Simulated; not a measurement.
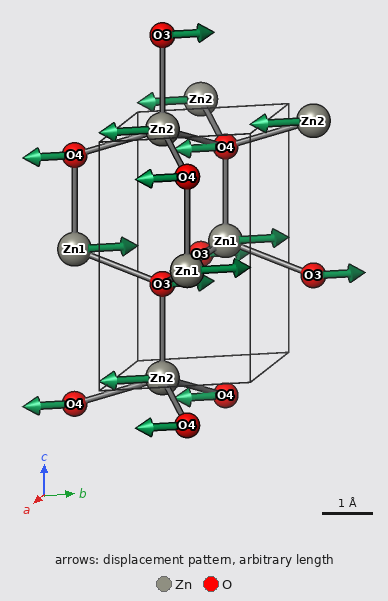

The lowest optical mode of solid ZnO, space group P6₃mc (No. 186), at the zone centre. Displacements are drawn as green arrows; their common scale and sign are arbitrary. Style: ball-and-stick. Shown: the cell of the calculation, slightly off an axis.

The calculation used an electronic-structure code, DFT LDA, scalar-relativistic, plane waves, PAW. Set-up: plane-wave cutoff 420 eV; k-point mesh 12 × 12 × 6; occupations fixed; no spin polarisation.

Frequencies are those without the non-analytic (LO–TO) term.

Q: Is the structure stable against all modes at this point?

A: Yes: this softest mode has a real frequency, and so have all others here. That speaks for this wave vector alone: the rest of the zone isn't judged here. This is the E₂ mode (doubly degenerate; one member of the set is drawn) at 90 cm⁻¹, the lowest optical level, Raman-active by symmetry. All motion is along b; atoms of one kind move against one another, with no net shift of any sublattice; it mainly bends the O–Zn bonds; the kinetic energy is shared as Zn 85 %, O 15 %.

Timing: the LDA phonon run behind this took 13 min of wall time on one thread of Intel Xeon 6975P-C (Granite Rapids), with a peak memory of 2.6 GiB. The command was `dft run input.yaml --threads 1 --pin off --max-ram 3072MiB --backend cpu --events-out ev --progress --plain --runs-dir out`. The host was shared, so the time is rough. The program was a development build.
